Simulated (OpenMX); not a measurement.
## Energy of AgI along an even scaling of the cell

System: AgI (Fm-3m, 2 atoms in the cell).
Method: Kohn-Sham DFT of a periodic cell, PBE, OpenMX 2013 PBE set, no spin polarisation (OpenMX 3.8.5).

The 7 runs differ only in the geometry, by an even scaling of the cell at fixed fractional positions. The structure derives from a Materials Project entry.

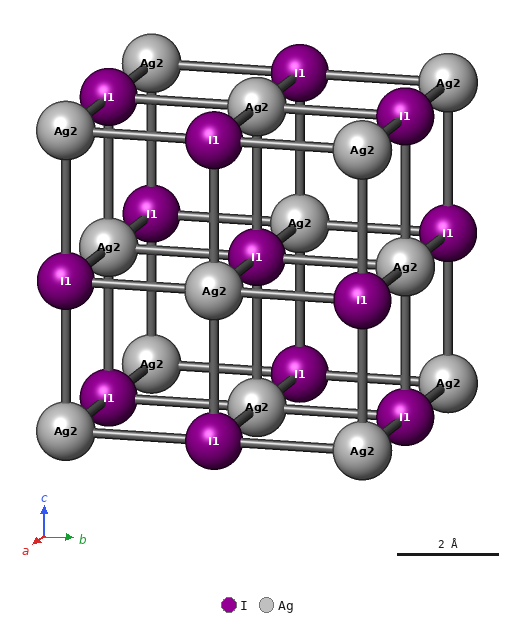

Figure 1. The structure of run 4 (ball-and-stick view of the cell 4 times as large as that of the calculation, set on its symmetry axes, seen slightly off an axis; atoms are numbered from 1 in the order of the input).

## Input of run 4
```
System.CurrrentDirectory             ./
System.Name                          AgI
DATA.PATH                            ./DFT_DATA13
level.of.stdout                      1
level.of.fileout                     0
Species.Number                       2
<Definition.of.Atomic.Species
  I   I7.0-s3p2d2f1          I_PBE13
  Ag  Ag7.0-s3p2d2           Ag_PBE13
Definition.of.Atomic.Species>

Atoms.Number                         2
Atoms.SpeciesAndCoordinates.Unit     FRAC
<Atoms.SpeciesAndCoordinates
    1  I     0.5000000000    0.5000000000    0.5000000000   3.500  3.500
    2  Ag    0.0000000000    0.0000000000    0.0000000000   8.500  8.500
Atoms.SpeciesAndCoordinates>

Atoms.UnitVectors.Unit               Ang
<Atoms.UnitVectors
     0.0000000000    3.0845000000    3.0845000000
     3.0845000000    0.0000000000    3.0845000000
     3.0845000000    3.0845000000    0.0000000000
Atoms.UnitVectors>

scf.XcType                           GGA-PBE
scf.SpinPolarization                 off
scf.ElectronicTemperature            580.226
scf.energycutoff                     350.0
scf.maxIter                          100
scf.EigenvalueSolver                 band
scf.Kgrid                            9 9 9
scf.Mixing.Type                      rmm-diisk
scf.Init.Mixing.Weight               0.05
scf.Min.Mixing.Weight                0.001
scf.Max.Mixing.Weight                0.3
scf.Mixing.History                   25
scf.Mixing.StartPulay                8
scf.criterion                        1.0e-8
scf.stress.tensor                    on
MD.Type                              nomd
```

Command:
```bash
openmx AgI.dat -nt 1 > AgI.std
```

Run 2 has the same physical settings and fractional positions; its lattice vectors (Å) are:
```
   0.000000    3.042812    3.042812
   3.042812    0.000000    3.042812
   3.042812    3.042812    0.000000
```

## Results, with one run withheld

| run | volume per atom (Å³) | free energy per atom, from the lowest run given (meV) | gap on the mesh (eV) |
| --- | --- | --- | --- |
| 1 | 27.586 | 16.87 | 0.70 |
| 2 | 28.173 | ? | ? |
| 3 | 28.759 | 2.67 | 0.81 |
| 4 | 29.346 | 0.26 | 0.86 |
| 5 | 29.933 | 0.00 | 0.91 |
| 6 | 30.520 | 2.13 | 0.96 |
| 7 | 31.107 | 6.56 | 1.01 |

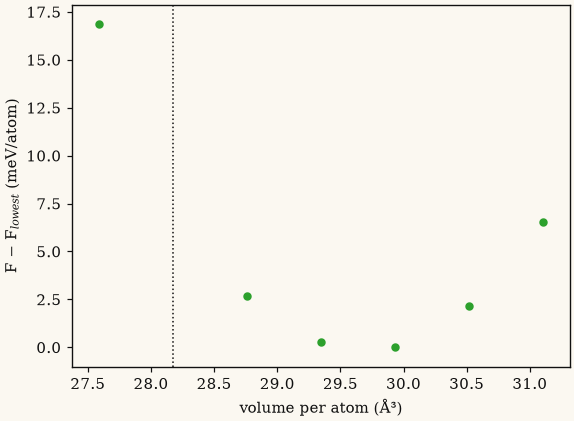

Figure 2. Free energy per atom of the runs given; the dotted line marks run 2.

Estimate the energy of run 2 from the others.

A cubic polynomial in V^(−2/3) (the Birch–Murnaghan form), fitted to the 6 runs given, misses them by at most 0.15 meV per atom. With x = V^(−2/3) − 0.10473 Å⁻², it reads F = −0.15729 + 473.22 x + 6.3852e+05 x² + 1.7413e+05 x³ (meV per atom). At run 2 it gives 8.25 meV per atom, and the run itself gives 7.95. The fit has its minimum at 29.662 Å³ per atom, where V d²F/dV² gives 33.4 GPa: the bulk modulus at this level, since symmetry fixes the shape and the positions. The gap on the mesh goes, without turning, from 0.70 eV in run 1 to 1.01 eV in run 7; run 2 has 0.76 eV. These are gaps of this functional on this mesh, which can miss the band edges; they aren't the measured gap.

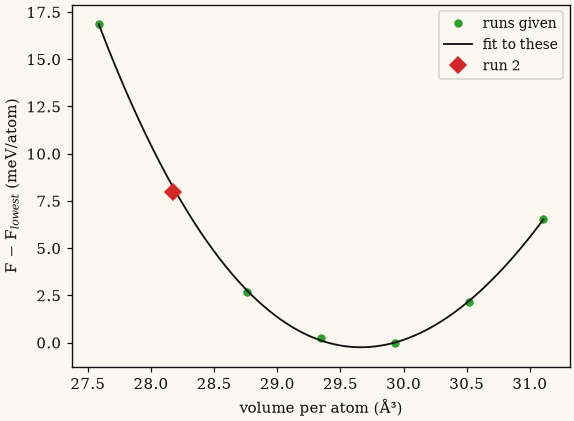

Figure 3. The fit and the withheld run.

## Some lines of the output (run 2)
```
[...]
  Cell_Volume =    380.234973126267 (Bohr^3)
        Total energy (Hartree) at MD = 1
   kloop=0
   kloop=1
   kloop=364
```

Notes: With a small basis of atomic orbitals these values can differ much from converged plane-wave results.

Cost: 7 timed runs behind this (PBE single point; inputs of 2 atoms) needed 1.9 to 2.7 min of wall time each (median 1.9 min), on one thread of Intel Xeon 6975P-C (Granite Rapids). The hosts were shared, so the times are rough.
